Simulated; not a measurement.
Run report: InSe, geometry relaxation (part 1 of 2)

InSe (4 atoms in the cell), computed with DFT r2SCAN, scalar-relativistic, plane waves, PAW, no spin polarisation.

The structure derives from an entry of the Crystallography Open Database.

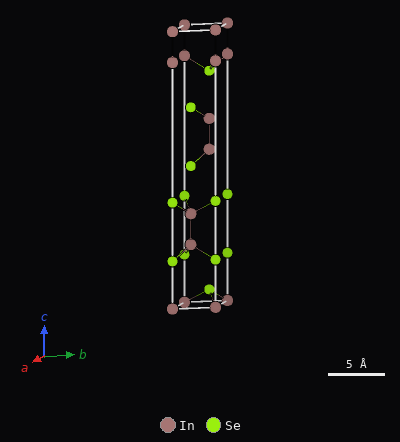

Figure 1. The starting structure (ball-and-stick view of the cell 3 times as large as that of the calculation, set on its symmetry axes, seen slightly off an axis). An atom can appear more than once, as a periodic image. Near neighbours in the periodic cell (some may lie outside the picture): In has 1 In at 2.82 Å and 3 Se at 2.63 to 2.64 Å; Se has 3 In at 2.63 to 2.64 Å.

Results in brief

| quantity | value |
| --- | --- |
| outcome | converged |
| space group (tolerance 0.01 Å) | R3m (160) |
| electrons treated | 58 |
| free energy | −22182.6165 eV |
| Fermi energy | 6.783 eV |
| gap on the k-point mesh | 0.92 eV |
| pressure | 0.02 GPa |
| final volume | 122.96 Å³ |
| largest force (length of the vector) at the end | 0.005 eV/Å |
| final cell | a = 8.991 Å, b = 8.991 Å, c = 8.991 Å, α = 25.99°, β = 25.99°, γ = 25.99° |
| hardware | 1 thread of Arm Neoverse V1, 24 GiB of memory available, shared host |
| wall time | 23 min |
| peak memory | 1.2 GiB |

Input file
```yaml
crystal:
  lattice:
    - [2.0, 1.1547005384, 8.44]
    - [-2.0, 1.1547005384, 8.44]
    - [0.0, -2.3094010768, 8.44]
  atoms:
    - { symbol: In, position: [0.0, 0.0, 0.0] }
    - { symbol: In, position: [0.1114, 0.1114, 0.1114] }
    - { symbol: Se, position: [0.6165, 0.6165, 0.6165] }
    - { symbol: Se, position: [0.8281, 0.8281, 0.8281] }
basis:
  ecutwfc: 500
kpoints:
  mp_grid: { grid: [12, 12, 12] }
hamiltonian:
  xc: r2scan
scf:
  occupations: { method: gaussian, width: 0.02 }
output:
  forces: true
  stress: true
  eigenvalues: true
  write_density: true
  write_potential: true
  elf: true
  volumetric_format: npy
relax:
  adjacent_minimum: "off"
  f_tol: 0.005
  max_steps: 80
  cell: { stress_tol: 0.05 }
```

Command:
```bash
dft run input.yaml --threads 1 --pin off --max-ram 2560MiB --backend cpu --events-out ev --progress --plain --runs-dir out
```

Log
```
basis.fft_grid_basis auto: the FFT boxes are laid along the combinations [[1, -1, 0], [0, 1, 0], [0, -1, 1]] of the cell's own vectors, 4.000, 8.750 and 4.000 Å long. The dense box has 30×64×30 points. Along the cell's own vectors, as sized, it would have 64×64×64, 4.55 times as many. Of the 6 symmetry operations that the crystal satisfies within crystal.symmetry.tolerance (time reversal apart; of a slab, those that keep its plane) the dense box along the cell's own vectors carries 6, and the one as laid loses 4 of those. basis.fft_grid_basis: typed keeps the cell's own vectors: state it where this run's energies or levels are differenced outside the engine with another run's, or held beside a run that keeps those vectors. Those combinations have planes normal to reciprocal vector 3, as the cell's own vectors have. Each planar average written beside output.write_density, output.write_potential has a row for each plane of the box: 30. The volumetric files lie along those combinations, not along the cell's own vectors: a cube or XSF file states them, and fields.json those of NumPy files.
Engine: dft, aarch64-unknown-linux-gnu
Pseudopotentials: kind: paw
Pseudopotential: In, paw, valence charge 13, recommended cutoff 500 eV (meta_gga), In.paw
Pseudopotential: Se, paw, valence charge 16, recommended cutoff 500 eV (meta_gga), Se.paw
Functional definition: r2SCAN
  parameter k0 = 0.174
  parameter k1 = 0.065
  parameter a1 = 4.9479
  exchange = r2scan_x(k0 = k0, k1 = k1, a1 = a1)
  correlation = r2scan_c
Crystal: 4 atoms, lattice volume = 116.948 Å³
Basis set: ecut = 500 eV, 2965 PW (Γ), FFT grids on a1−a2, a2, −a2+a3, exchange–correlation on 120×256×120 points (64 copies of the dense FFT grid, shifted against one another)
Bands: 35, of which v1, the nominal top of the filled ones, is band 29 counted from 1 (28 counted from 0)
Symmetry: 6 space group operations
Space group: R3m (ITA 160), of the structure as read, at distance tolerance 4.9e-5 Å
k-points: 189 of 1728 (time reversal used)
Non-local potential: In, projectors of the file, l = 0: 2, l = 1: 2, l = 2: 2, l = 3: 2
Non-local potential: Se, projectors of the file, l = 0: 2, l = 1: 2, l = 2: 3, l = 3: 1
PAW form: soft (Blöchl's): semilocal exchange-correlation on the pseudo side does not see the compensation charge
PAW frozen core: In, regenerated for the run's functional (the file was generated under x = pbe(κ = 0.804, μ = 0.2195149727645171), c = pbe(β = 0.06672455060314922))
PAW frozen core: Se, regenerated for the run's functional (the file was generated under x = pbe(κ = 0.804, μ = 0.2195149727645171), c = pbe(β = 0.06672455060314922))
PAW one-centre angular grid: In, 590 points (default); XC on 289 of its mesh's 2783 points in the sphere
PAW one-centre angular grid: Se, 590 points (default); XC on 160 Gauss nodes
Initial density: superposition of atomic densities (neutral atoms: chi_scale 0, normalization atom), corrected by the library's trained network
Initial wavefunctions: pseudopotential atomic-orbital guess
Functional: x = r2scan, c = r2scan; τ floored in thin density (d = 2e-4 eV/Å³)
SCF iter   1: F=—  HF=-22182.579542 eV  |F-HF|=—  |Δ(HF+E_count)|=         —  Δρ=5.97e-3  dr2=3.07e-2  dr2_τ=1.58e-2  ethr=1.77e-3  ⟨swp⟩=7.0  Hψ=28931  notcnv=0
preconditioner: auto → Resta (q_TF=auto, 2.427 Å⁻¹)  ε∞=3.1  [insulator: Δε(μ)=0.846 eV  Ē_g=14.777 eV  σ=0.020 eV  W_gap=1.00  n_scr=30 (ndim 8)  ℏωp=21.2 eV  f_vac=0.086  D(μ)=0.00/eV (n_scr^D=0)  ε∞_Penn≈3.1]
SCF iter   2: F=—  HF=-22182.592538 eV  |F-HF|=—  |Δ(HF+E_count)|=   1.30e-2  Δρ=2.45e-3  dr2=5.07e-3  dr2_τ=2.22e-4  ethr=5.29e-5  ⟨swp⟩=3.0  Hψ=13383  notcnv=0  defer=224
SCF iter   3: F=—  HF=-22182.592804 eV  |F-HF|=—  |Δ(HF+E_count)|=   2.66e-4  Δρ=6.89e-4  dr2=4.70e-4  dr2_τ=1.27e-5  ethr=8.74e-6  ⟨swp⟩=2.2  Hψ=10618  notcnv=0  defer=224
SCF iter   4: F=—  HF=-22182.592895 eV  |F-HF|=—  |Δ(HF+E_count)|=   9.07e-5  Δρ=1.60e-4  dr2=3.36e-5  dr2_τ=1.33e-6  ethr=8.10e-7  ⟨swp⟩=3.0  Hψ=11872  notcnv=0  defer=224
SCF iter   5: F=—  HF=-22182.592901 eV  |F-HF|=—  |Δ(HF+E_count)|=   6.61e-6  Δρ=5.30e-5  dr2=4.99e-6  dr2_τ=1.23e-7  ethr=5.80e-8  ⟨swp⟩=2.0  Hψ=11872  notcnv=0  defer=224
SCF iter   6: F=—  HF=-22182.592903 eV  |F-HF|=—  |Δ(HF+E_count)|=   1.51e-6  Δρ=1.64e-5  dr2=6.61e-7  dr2_τ=1.47e-8  ethr=8.61e-9  ⟨swp⟩=2.0  Hψ=9493  notcnv=0  defer=224
SCF iter   7: F=-22182.592903 eV  HF=-22182.592903 eV  |F-HF|=1.84e-8  |Δ(HF+E_count)|=   2.48e-7  Δρ=4.87e-6  dr2=3.89e-8  dr2_τ=2.69e-9  ethr=1.72e-10  ⟨swp⟩=14.0  Hψ=50032  notcnv=0
SCF 1 converged in 7 iterations: F = -22182.592903 eV  dr2 = 3.89e-8
  Residual-converged pass: ⟨swp⟩=1.0  Hψ=7376  notcnv=0  max |occ|·‖R‖ = 7.1e-9 eV (tolerance 1.0e-8 eV)  dr2=3.89e-8  dr2_τ=2.69e-9  dr2_onsite=3.02e-9  max |Δocc| = 1.2e-214
  greatest PAW one-centre occupation: 1.000 electrons in one spin orbital (limit 2), on the Se atom at site 3 (counted from 0), in its partial waves of l = 2
relax step   1: F+E_penalty+E_count = -22182.59290305 eV  Δ(F+E_penalty+E_count) = +0.000e0 eV  max|allowed force component| = 2.392e-1 eV/Å  Δτ_max = 0.0000 Å  P = +1.103 GPa  Ω = 116.948 Å³  (7 SCF iters, dr2 threshold 1.00e-7 eV, accepted)
Crystal: 4 atoms, lattice volume = 125.599 Å³
Basis set: ecut = 500 eV, 3217 PW (Γ), FFT grids on a1−a2, a2, −a2+a3, exchange–correlation on 120×256×120 points (64 copies of the dense FFT grid, shifted against one another)
Initial density: handed on by an earlier stage of this run
Initial wavefunctions: those handed on with the density
iter 1 solved again at ethr=5.55e-4 eV; its pass at ethr=3.10e-3 eV (dr2=3.22e-1 eV) is discarded
SCF iter   1: F=—  HF=-22181.836327 eV  |F-HF|=—  |Δ(HF+E_count)|=         —  Δρ=1.60e-2  dr2=3.19e-1  dr2_τ=8.31e-1  ethr=5.55e-4  ⟨swp⟩=1.1  Hψ=34799  notcnv=0
preconditioner: auto → Resta (q_TF=auto, 2.399 Å⁻¹)  ε∞=3.0  [insulator: Δε(μ)=0.950 eV  Ē_g=14.593 eV  σ=0.020 eV  W_gap=1.00  n_scr=30 (ndim 8)  ℏωp=20.4 eV  f_vac=0.160  D(μ)=0.00/eV (n_scr^D=0)  ε∞_Penn≈3.0]
SCF iter   2: F=—  HF=-22182.542212 eV  |F-HF|=—  |Δ(HF+E_count)|=   7.06e-1  Δρ=7.05e-3  dr2=4.87e-2  dr2_τ=1.93e-3  ethr=5.50e-4  ⟨swp⟩=3.5  Hψ=12557  notcnv=0
SCF iter   3: F=—  HF=-22182.541996 eV  |F-HF|=—  |Δ(HF+E_count)|=   2.15e-4  Δρ=2.06e-3  dr2=3.43e-3  dr2_τ=3.80e-4  ethr=8.40e-5  ⟨swp⟩=2.9  Hψ=13203  notcnv=0  defer=46
SCF iter   4: F=—  HF=-22182.544477 eV  |F-HF|=—  |Δ(HF+E_count)|=   2.48e-3  Δρ=7.34e-4  dr2=6.70e-4  dr2_τ=1.79e-5  ethr=5.92e-6  ⟨swp⟩=2.0  Hψ=13182  notcnv=0  defer=47
SCF iter   5: F=—  HF=-22182.544951 eV  |F-HF|=—  |Δ(HF+E_count)|=   4.74e-4  Δρ=2.24e-4  dr2=9.99e-5  dr2_τ=2.84e-6  ethr=1.16e-6  ⟨swp⟩=2.0  Hψ=12615  notcnv=0  defer=47
SCF iter   6: F=—  HF=-22182.545005 eV  |F-HF|=—  |Δ(HF+E_count)|=   5.38e-5  Δρ=7.89e-5  dr2=1.34e-5  dr2_τ=5.58e-7  ethr=1.72e-7  ⟨swp⟩=2.0  Hψ=12049  notcnv=0  defer=47
SCF iter   7: F=—  HF=-22182.545013 eV  |F-HF|=—  |Δ(HF+E_count)|=   8.61e-6  Δρ=2.74e-5  dr2=1.79e-6  dr2_τ=5.75e-8  ethr=2.31e-8  ⟨swp⟩=2.0  Hψ=8285  notcnv=0  defer=47
SCF iter   8: F=-22182.545015 eV  HF=-22182.545015 eV  |F-HF|=3.17e-8  |Δ(HF+E_count)|=   1.47e-6  Δρ=7.45e-6  dr2=9.49e-8  dr2_τ=4.12e-9  ethr=6.90e-10  ⟨swp⟩=11.8  Hψ=57025  notcnv=0
SCF 2 converged in 8 iterations: F = -22182.545015 eV  dr2 = 9.49e-8
relax step   2: F+E_penalty+E_count = -22182.54501472 eV  Δ(F+E_penalty+E_count) = +4.789e-2 eV  max|allowed force component| = 7.747e-1 eV/Å  Δτ_max = 0.1954 Å  P = +0.576 GPa  Ω = 125.599 Å³  energy of the carried Pulay correction = -5.378e-4 eV  (8 SCF iters, dr2 threshold 4.00e-7 eV, rejected (line search))
Crystal: 4 atoms, lattice volume = 122.163 Å³
Basis set: ecut = 500 eV, 3139 PW (Γ), FFT grids on a1−a2, a2, −a2+a3, exchange–correlation on 120×256×120 points (64 copies of the dense FFT grid, shifted against one another)
iter 1 solved again at ethr=2.14e-4 eV; its pass at ethr=3.10e-3 eV (dr2=1.24e-1 eV) is discarded
SCF iter   1: F=—  HF=-22182.454225 eV  |F-HF|=—  |Δ(HF+E_count)|=         —  Δρ=9.97e-3  dr2=1.25e-1  dr2_τ=3.24e-1  ethr=2.14e-4  ⟨swp⟩=1.5  Hψ=33660  notcnv=0
preconditioner: auto → Resta (q_TF=auto, 2.410 Å⁻¹)  ε∞=3.0  [insulator: Δε(μ)=0.609 eV  Ē_g=14.671 eV  σ=0.020 eV  W_gap=1.00  n_scr=30 (ndim 8)  ℏωp=20.7 eV  f_vac=0.114  D(μ)=0.00/eV (n_scr^D=0)  ε∞_Penn≈3.0]
SCF iter   2: F=—  HF=-22182.612620 eV  |F-HF|=—  |Δ(HF+E_count)|=   1.58e-1  Δρ=4.36e-3  dr2=1.39e-2  dr2_τ=8.34e-4  ethr=2.14e-4  ⟨swp⟩=3.0  Hψ=12482  notcnv=0
SCF iter   3: F=—  HF=-22182.614009 eV  |F-HF|=—  |Δ(HF+E_count)|=   1.39e-3  Δρ=1.50e-3  dr2=1.55e-3  dr2_τ=1.11e-4  ethr=2.40e-5  ⟨swp⟩=2.8  Hψ=13152  notcnv=0  defer=109
SCF iter   4: F=—  HF=-22182.615126 eV  |F-HF|=—  |Δ(HF+E_count)|=   1.12e-3  Δρ=4.33e-4  dr2=2.50e-4  dr2_τ=7.88e-6  ethr=2.67e-6  ⟨swp⟩=2.0  Hψ=13011  notcnv=0  defer=109
SCF iter   5: F=—  HF=-22182.615249 eV  |F-HF|=—  |Δ(HF+E_count)|=   1.23e-4  Δρ=1.48e-4  dr2=2.97e-5  dr2_τ=1.72e-6  ethr=4.30e-7  ⟨swp⟩=2.0  Hψ=11987  notcnv=0  defer=109
SCF iter   6: F=—  HF=-22182.615264 eV  |F-HF|=—  |Δ(HF+E_count)|=   1.55e-5  Δρ=3.48e-5  dr2=1.90e-6  dr2_τ=6.02e-8  ethr=5.11e-8  ⟨swp⟩=2.0  Hψ=10097  notcnv=0  defer=109
SCF iter   7: F=—  HF=-22182.615267 eV  |F-HF|=—  |Δ(HF+E_count)|=   2.79e-6  Δρ=1.20e-5  dr2=2.72e-7  dr2_τ=6.16e-9  ethr=3.28e-9  ⟨swp⟩=3.0  Hψ=11987  notcnv=0  defer=109
SCF iter   8: F=—  HF=-22182.615267 eV  |F-HF|=—  |Δ(HF+E_count)|=   1.90e-7  Δρ=3.50e-6  dr2=2.34e-8  dr2_τ=9.01e-10  ethr=4.69e-10  ⟨swp⟩=3.0  Hψ=11987  notcnv=0  defer=109
SCF iter   9: F=—  HF=-22182.615267 eV  |F-HF|=—  |Δ(HF+E_count)|=   6.20e-9  Δρ=1.26e-6  dr2=2.53e-9  dr2_τ=4.19e-11  ethr=4.04e-11  ⟨swp⟩=2.0  Hψ=10097  notcnv=0  defer=109
SCF iter  10: F=—  HF=-22182.615267 eV  |F-HF|=—  |Δ(HF+E_count)|=  6.11e-10  Δρ=3.10e-7  dr2=8.19e-11  dr2_τ=3.53e-12  ethr=4.36e-12  ⟨swp⟩=2.0  Hψ=11609  notcnv=0  defer=109
SCF iter  11: F=-22182.615267 eV  HF=-22182.615267 eV  |F-HF|=7.28e-12  |Δ(HF+E_count)|=  1.46e-11  Δρ=6.20e-8  dr2=7.46e-12  dr2_τ=4.43e-13  ethr=1.00e-12  ⟨swp⟩=8.6  Hψ=32894  notcnv=0
the search or the solves at the SCF's close seem to have found levels that the self-consistency loop had missed (the run counts 8). By its estimate they hold under 1e-12 electrons; where the run keeps them, the occupations were computed again with them
SCF 3 converged in 11 iterations: F = -22182.615267 eV  dr2 = 7.46e-12
relax step   3: F+E_penalty+E_count = -22182.61526710 eV  Δ(F+E_penalty+E_count) = -2.236e-2 eV  max|allowed force component| = 2.314e-2 eV/Å  Δτ_max = 0.0764 Å  P = -0.016 GPa  Ω = 122.163 Å³  energy of the carried Pulay correction = -3.289e-4 eV  (11 SCF iters, accepted)
Crystal: 4 atoms, lattice volume = 122.468 Å³
iter 1 solved again at ethr=1.11e-6 eV; its pass at ethr=3.10e-3 eV (dr2=6.44e-4 eV) is discarded
SCF iter   1: F=—  HF=-22182.613976 eV  |F-HF|=—  |Δ(HF+E_count)|=         —  Δρ=7.46e-4  dr2=6.35e-4  dr2_τ=1.71e-3  ethr=1.11e-6  ⟨swp⟩=2.0  Hψ=32073  notcnv=0
preconditioner: auto → Resta (q_TF=auto, 2.409 Å⁻¹)  ε∞=3.0  [insulator: Δε(μ)=0.882 eV  Ē_g=14.646 eV  σ=0.020 eV  W_gap=1.00  n_scr=30 (ndim 8)  ℏωp=20.7 eV  f_vac=0.121  D(μ)=0.00/eV (n_scr^D=0)  ε∞_Penn≈3.0]
SCF iter   2: F=—  HF=-22182.615749 eV  |F-HF|=—  |Δ(HF+E_count)|=   1.77e-3  Δρ=3.50e-4  dr2=7.44e-5  dr2_τ=3.40e-6  ethr=1.09e-6  ⟨swp⟩=2.0  Hψ=11343  notcnv=0
SCF iter   3: F=—  HF=-22182.615770 eV  |F-HF|=—  |Δ(HF+E_count)|=   2.12e-5  Δρ=1.55e-4  dr2=1.34e-5  dr2_τ=6.58e-7  ethr=1.28e-7  ⟨swp⟩=3.0  Hψ=12075  notcnv=0
SCF iter   4: F=—  HF=-22182.615781 eV  |F-HF|=—  |Δ(HF+E_count)|=   1.16e-5  Δρ=3.29e-5  dr2=1.68e-6  dr2_τ=8.44e-8  ethr=2.31e-8  ⟨swp⟩=2.0  Hψ=12096  notcnv=0
SCF iter   5: F=—  HF=-22182.615782 eV  |F-HF|=—  |Δ(HF+E_count)|=   4.44e-7  Δρ=1.09e-5  dr2=1.43e-7  dr2_τ=6.89e-9  ethr=2.89e-9  ⟨swp⟩=2.0  Hψ=12096  notcnv=0
SCF iter   6: F=-22182.615782 eV  HF=-22182.615782 eV  |F-HF|=8.21e-9  |Δ(HF+E_count)|=   7.98e-8  Δρ=2.27e-6  dr2=8.53e-9  dr2_τ=1.38e-10  ethr=1.33e-10  ⟨swp⟩=8.0  Hψ=39567  notcnv=0
SCF 4 converged in 6 iterations: F = -22182.615782 eV  dr2 = 8.53e-9
relax step   4: F+E_penalty+E_count = -22182.61578191 eV  Δ(F+E_penalty+E_count) = -5.148e-4 eV  max|allowed force component| = 5.338e-3 eV/Å  Δτ_max = 0.0097 Å  P = +0.029 GPa  Ω = 122.468 Å³  energy of the carried Pulay correction = -3.477e-4 eV  (6 SCF iters, dr2 threshold 7.70e-8 eV, accepted)
Crystal: 4 atoms, lattice volume = 122.955 Å³
Basis set: ecut = 500 eV, 3181 PW (Γ), FFT grids on a1−a2, a2, −a2+a3, exchange–correlation on 120×256×120 points (64 copies of the dense FFT grid, shifted against one another)
iter 1 solved again at ethr=1.76e-6 eV; its pass at ethr=3.10e-3 eV (dr2=1.02e-3 eV) is discarded
SCF iter   1: F=—  HF=-22182.612299 eV  |F-HF|=—  |Δ(HF+E_count)|=         —  Δρ=9.50e-4  dr2=1.02e-3  dr2_τ=3.41e-3  ethr=1.76e-6  ⟨swp⟩=2.3  Hψ=32491  notcnv=0
preconditioner: auto → Resta (q_TF=auto, 2.407 Å⁻¹)  ε∞=3.0  [insulator: Δε(μ)=0.933 eV  Ē_g=14.645 eV  σ=0.020 eV  W_gap=1.00  n_scr=30 (ndim 8)  ℏωp=20.6 eV  f_vac=0.125  D(μ)=0.00/eV (n_scr^D=0)  ε∞_Penn≈3.0]
SCF iter   2: F=—  HF=-22182.615999 eV  |F-HF|=—  |Δ(HF+E_count)|=   3.70e-3  Δρ=4.49e-4  dr2=1.28e-4  dr2_τ=7.03e-6  ethr=1.76e-6  ⟨swp⟩=2.3  Hψ=11418  notcnv=0
SCF iter   3: F=—  HF=-22182.616035 eV  |F-HF|=—  |Δ(HF+E_count)|=   3.61e-5  Δρ=2.16e-4  dr2=2.82e-5  dr2_τ=1.22e-6  ethr=2.21e-7  ⟨swp⟩=2.1  Hψ=8052  notcnv=0
SCF iter   4: F=—  HF=-22182.616054 eV  |F-HF|=—  |Δ(HF+E_count)|=   1.91e-5  Δρ=4.79e-5  dr2=3.88e-6  dr2_τ=2.01e-7  ethr=4.87e-8  ⟨swp⟩=2.0  Hψ=12096  notcnv=0
SCF iter   5: F=—  HF=-22182.616055 eV  |F-HF|=—  |Δ(HF+E_count)|=   3.34e-7  Δρ=1.55e-5  dr2=3.03e-7  dr2_τ=1.13e-8  ethr=6.70e-9  ⟨swp⟩=2.0  Hψ=12096  notcnv=0
SCF iter   6: F=-22182.616055 eV  HF=-22182.616055 eV  |F-HF|=1.26e-8  |Δ(HF+E_count)|=   1.84e-7  Δρ=2.90e-6  dr2=1.43e-8  dr2_τ=2.30e-10  ethr=8.33e-11  ⟨swp⟩=9.5  Hψ=43378  notcnv=0
SCF 5 converged in 6 iterations: F = -22182.616055 eV  dr2 = 1.43e-8
  Residual-converged pass: ⟨swp⟩=1.0  Hψ=7373  notcnv=0  max |occ|·‖R‖ = 7.1e-9 eV (tolerance 1.0e-8 eV)  dr2=1.43e-8  dr2_τ=2.30e-10  dr2_onsite=1.78e-9  max |Δocc| = 2.6e-240
relax step   5: F+E_penalty+E_count = -22182.61605498 eV  Δ(F+E_penalty+E_count) = -2.731e-4 eV  max|allowed force component| = 4.815e-3 eV/Å  Δτ_max = 0.0110 Å  P = +0.017 GPa  Ω = 122.955 Å³  energy of the carried Pulay correction = -3.776e-4 eV  (6 SCF iters, dr2 threshold 4.83e-8 eV, accepted)
Basis set: ecut = 500 eV, 3181 PW (Γ), FFT grids on a1−a2, a2, −a2+a3, exchange–correlation on 120×288×120 points (64 copies of the dense FFT grid, shifted against one another)
Initial wavefunctions: pseudopotential atomic-orbital guess (no wavefunctions were taken with the density)
iter 1 solved again at ethr=1.01e-7 eV; its pass at ethr=3.10e-3 eV (dr2=5.88e-5 eV) is discarded
SCF iter   1: F=—  HF=-22182.616066 eV  |F-HF|=—  |Δ(HF+E_count)|=         —  Δρ=1.54e-4  dr2=8.63e-7  dr2_τ=1.39e-6  ethr=1.01e-7  ⟨swp⟩=3.1  Hψ=44966  notcnv=0
preconditioner: auto → Resta (q_TF=auto, 2.407 Å⁻¹)  ε∞=3.0  [insulator: Δε(μ)=0.920 eV  Ē_g=14.649 eV  σ=0.020 eV  W_gap=1.00  n_scr=30 (ndim 8)  ℏωp=20.6 eV  f_vac=0.125  D(μ)=0.00/eV (n_scr^D=0)  ε∞_Penn≈3.0]
SCF iter   2: F=—  HF=-22182.616483 eV  |F-HF|=—  |Δ(HF+E_count)|=   4.17e-4  Δρ=7.76e-5  dr2=2.07e-7  dr2_τ=2.50e-6  ethr=1.49e-9  ⟨swp⟩=2.0  Hψ=10206  notcnv=0
SCF iter   3: F=—  HF=-22182.616547 eV  |F-HF|=—  |Δ(HF+E_count)|=   6.48e-5  Δρ=8.36e-6  dr2=2.20e-8  dr2_τ=2.62e-8  ethr=3.57e-10  ⟨swp⟩=2.0  Hψ=10206  notcnv=0
SCF iter   4: F=—  HF=-22182.616548 eV  |F-HF|=—  |Δ(HF+E_count)|=   7.42e-7  Δρ=1.45e-6  dr2=2.78e-9  dr2_τ=6.74e-10  ethr=3.79e-11  ⟨swp⟩=3.0  Hψ=12119  notcnv=0
SCF iter   5: F=—  HF=-22182.616548 eV  |F-HF|=—  |Δ(HF+E_count)|=   1.60e-8  Δρ=3.96e-7  dr2=5.38e-10  dr2_τ=1.92e-11  ethr=4.79e-12  ⟨swp⟩=2.4  Hψ=9889  notcnv=0
SCF iter   6: F=—  HF=-22182.616548 eV  |F-HF|=—  |Δ(HF+E_count)|=  5.93e-10  Δρ=1.15e-7  dr2=4.66e-11  dr2_τ=6.57e-13  ethr=1.00e-12  ⟨swp⟩=2.0  Hψ=7644  notcnv=0
SCF iter   7: F=-22182.616548 eV  HF=-22182.616548 eV  |F-HF|=3.64e-12  |Δ(HF+E_count)|=  7.28e-12  Δρ=5.36e-8  dr2=4.35e-12  dr2_τ=4.75e-13  ethr=1.00e-12  ⟨swp⟩=6.0  Hψ=26628  notcnv=0
SCF 6 converged in 7 iterations: F = -22182.616548 eV  dr2 = 4.35e-12
relax step   6: F+E_penalty+E_count = -22182.61654810 eV  Δ(F+E_penalty+E_count) = -4.931e-4 eV  max|allowed force component| = 4.859e-3 eV/Å  Δτ_max = 0.0000 Å  P = +0.022 GPa  Ω = 122.955 Å³  stress off target by 3.21e-2 GPa  SCF on the basis re-selected at this cell (its energy is not comparable with the rows above)  (7 SCF iters)
```
